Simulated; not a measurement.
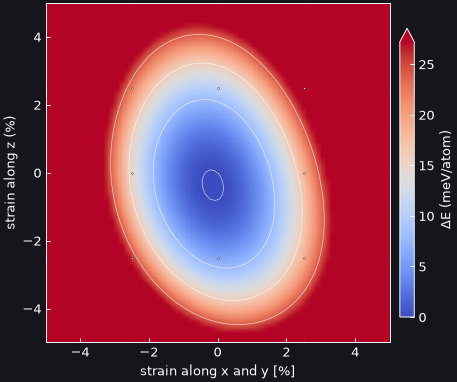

Si (P6/mmm, No. 191; 1 atom in the cell). The cell is strained homogeneously, by one strain along x and y and another along z, with fractional coordinates fixed (x along [1 0 0], z along [0 0 1] of the conventional cell). The first coordinate is: strain along x and y; the second: strain along z. The scan uses a 5 × 5 grid. Points are written as (first, second). All energies are given in meV/atom relative to the lowest grid point. The reference cell is the one listed in the database, not relaxed at this level. Computed with DFT LDA, scalar-relativistic, plane waves, PAW. Settings: cutoff 420 eV, k-mesh 24×24×20 in the order of the run's cell vectors, gaussian smearing 0.15 eV, no spin polarisation.

The picture shows a smooth colour map with a few white contour lines, dots at the grid points, one colour for all values above the top of the scale. Between grid points the surface is interpolated.

**Estimate the clamped-ion elastic constants that this map fixes.**

With the cell volume of 14.7 Å³, the curvatures of the interpolated surface at its minimum give C₁₁ + C₂₂ + 2C₁₂ ≈ 590 GPa, C₃₃ ≈ 310 GPa and C₁₃ + C₂₃ ≈ 75 GPa (clamped ions, Cartesian axes of the cell). A stretch of 1 % along z with free sides (kept equal in x and y) would change the in-plane lengths by about −0.13 %.
